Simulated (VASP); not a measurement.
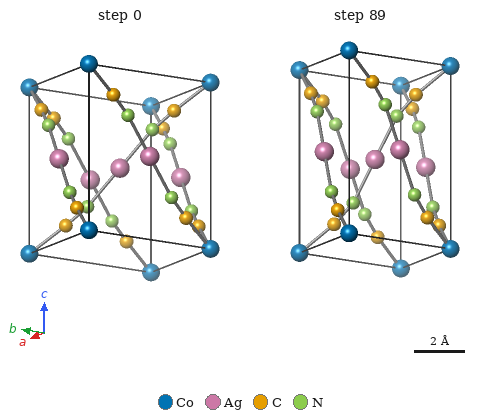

The structure of crystalline CoAg$_{3}$C$_{6}$N$_{6}$ (set up in P-31m) before (left) and after (right) a relaxation, at one scale.

The picture is a ball-and-stick view of the cell of the calculation, seen from a free direction.

The run lets cell and atoms move.

Level of theory: VASP, Kohn-Sham DFT of a periodic cell, LDA, VASP PAW LDA potentials, recommended.

Input file:
```
SYSTEM = CoAg3C6N6
ALGO     = Normal         ! electronic algorithm
EDIFF    = 1E-6           ! SCF threshold, eV
EDIFFG   = -0.01          ! ionic threshold
ENCUT    = 600            ! plane-wave cutoff, eV
GGA      = CA             ! functional
IBRION   = 2              ! ionic algorithm
ISIF     = 3              ! what is computed and relaxed
ISMEAR   = 0              ! smearing method
KPAR     = 4            
LASPH    = .TRUE.         ! aspherical terms in the spheres
LCHARG   = .FALSE.        ! write CHGCAR
LREAL    = .FALSE.        ! projectors in reciprocal space
LWAVE    = .FALSE.        ! write WAVECAR
NELM     = 80             ! most SCF steps
NSW      = 90             ! ionic steps
PREC     = Accurate       ! precision mode
SIGMA    = 0.03           ! smearing width, eV
```

Command:
```bash
cat potpaw_LDA.64/Co/POTCAR potpaw_LDA.64/Ag/POTCAR potpaw_LDA.64/C/POTCAR potpaw_LDA.64/N/POTCAR > POTCAR
mpirun -np 4 vasp_std > vasp.out
```

What changed between the two?

The relaxation stopped without meeting its thresholds, so the last structure isn't shown to be converged. After 89 geometry steps the energy has fallen by 0.818 eV per cell of the calculation. Largest force component: 0.17 eV/Å at the start, 0.021 eV/Å at the end. The pressure goes from −5.10 to −0.07 GPa. The largest moves relative to the cell, 0.22 Å, are those of N atoms. By element the largest moves are N 0.22 Å, C 0.20 Å. Ag and Co stay in place. The volume changes by −23.5 %, with a = b 7.489 → 6.245 Å (−16.6 %), c 6.806 → 7.482 Å (+9.9 %). Some distances before and after: Ag–N 2.045 → 1.973 Å, C–Co 1.871 → 1.827 Å, C–N 1.169 → 1.161 Å. Among the angles between lasting bonds that change: Ag–N–C 170.7° → 164.4°, Co–C–N 176.7° → 171.2°, C–Co–C 88.4° → 85.5°. The space group stays P-31m (No. 162). At step 1 the optimiser overshot: the energy rose above the start, and later steps came back. The volume changes by over a tenth within one run on a fixed set of plane waves, so the end point should be relaxed again from the new cell.

Limits of the set-up: an element that often carries a moment was run without spin polarisation.

The LDA cell relaxation behind this (16 atoms in its input) lasted 78 min of wall time on 4 MPI ranks of Intel Xeon 6975P-C (Granite Rapids). The host was shared with other jobs, which can slow a run.
